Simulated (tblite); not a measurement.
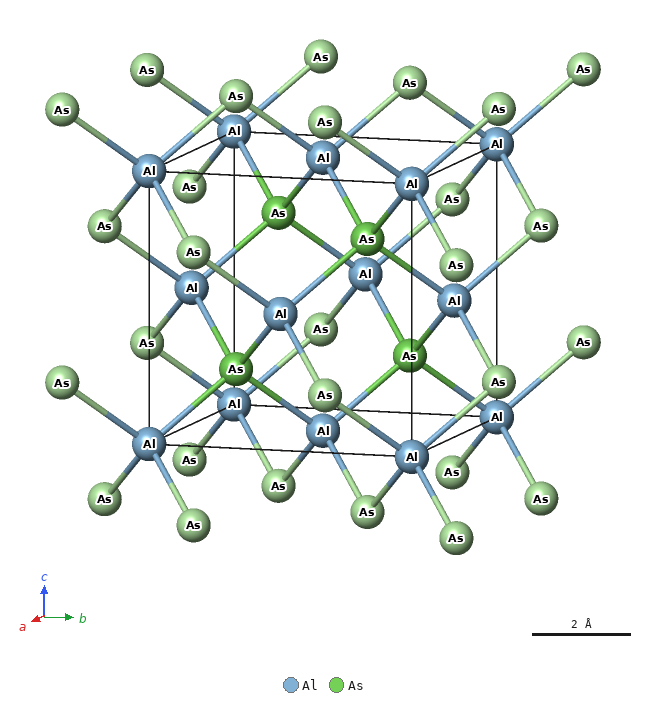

Fig. 1: The structure as given in the input (ball-and-stick view of the cell 4 times as large as that of the calculation, set on its symmetry axes, seen slightly off an axis; neighbours outside the cell are drawn fainter). Near neighbours in the crystal (not all of them lie inside the picture): Al has 4 As at 2.46 Å; As has 4 Al at 2.46 Å.

## Run report: AlAs, single-point calculation

- system: AlAs (F-43m, 2 atoms in the cell)
- method: with the settings of its input (tblite 0.8.0)

The structure derives from an entry of the Crystallography Open Database. The geometry comes from this level: r2SCAN. It belongs to a series of runs on one base structure; here: temperature = 0.1.

## The input
```python
import json
from ase import Atoms
from ase.build import make_supercell
from ase.units import Bohr, GPa, Hartree
from tblite.interface import Calculator

atoms = Atoms(['Al', 'As'],
              cell=[[-0.0, 2.838925, 2.838925], [2.838925, 0.0, 2.838925], [2.838925, 2.838925, 0.0]],
              scaled_positions=[[-0.0, 0.0, 0.0], [0.25, 0.25, 0.25]],
              pbc=True)
cluster = make_supercell(atoms, [[-2, 2, 2], [-2, -2, 2], [2, -2, 2]])
calc = Calculator('GFN1-xTB', cluster.numbers, cluster.positions / Bohr, lattice=cluster.cell[:] / Bohr, periodic=cluster.pbc)
calc.set('temperature', 0.1 / Hartree)
calc.set('max-iter', 150)
res = calc.singlepoint()
levels = res.get('orbital-energies') * Hartree
nv = round(res.get('orbital-occupations').sum() / 2)
cells = len(cluster) // len(atoms)
out = {'energy_per_cell': res.get('energy') * Hartree / cells, 'homo': levels[nv - 1], 'lumo': levels[nv],
       'stress': (-res.get('virial') * Hartree / cluster.get_volume() / GPa).tolist(), 'charges': res.get('charges')[:len(atoms)].tolist(), 'electrons': 2 * nv / cells}
json.dump(out, open('results.json', 'w'))
for key, value in out.items():
    print(key, value)
```

Launch command:
```bash
python run.py
```

## Output
```
------------------------------------------------------------
  cycle        total energy    energy error   density error
------------------------------------------------------------
      1     -118.8608395623  -1.1874133E+02   4.2404895E-01
      2     -115.8792982936   2.9815413E+00   3.9610639E-01
      3     -115.7479973974   1.3130090E-01   2.7422917E-01
      4     -119.5363584930  -3.7883611E+00   1.1924030E-02
      5     -119.5414594401  -5.1009471E-03   2.7128475E-03
      6     -119.5410827723   3.7666777E-04   2.0014473E-03
      7     -119.5416218987  -5.3912634E-04   3.5846169E-04
      8     -119.5416264432  -4.5444840E-06   1.5742691E-04
      9     -119.5416287023  -2.2591786E-06   4.0418628E-06
     10     -119.5416287033  -9.2695984E-10   1.6786689E-06
------------------------------------------------------------

 total:                                   5.330 sec
energy_per_cell -101.6529188945617
homo -8.124161122132218
lumo -7.549643771908167
stress [[-3.2565367381822226, -1.7640389554418288e-08, 1.7640384276319715e-08], [-1.764039009042805e-08, -3.2565367381823207, 1.7640470356353364e-08], [1.7640383989716654e-08, 1.7640470623092916e-08, -3.2565367381824175]]
charges [-0.053604508756943, 0.053599976877746924]
electrons 8.0
```

## Summary

| quantity | value |
| --- | --- |
| outcome | converged |
| space group (tolerance 0.01 Å) | F-43m (216) |
| electrons treated | 8 |
| total energy | −101.6529 eV |
| band gap | 0.57 eV |
| pressure | −3.26 GPa |
| hardware | 1 thread of Arm Neoverse V1, 24 GiB of memory available, shared host |
| wall time | 6 s |
| peak memory | 0.14 GiB |

Settings noted for this run: temperature = 0.1.
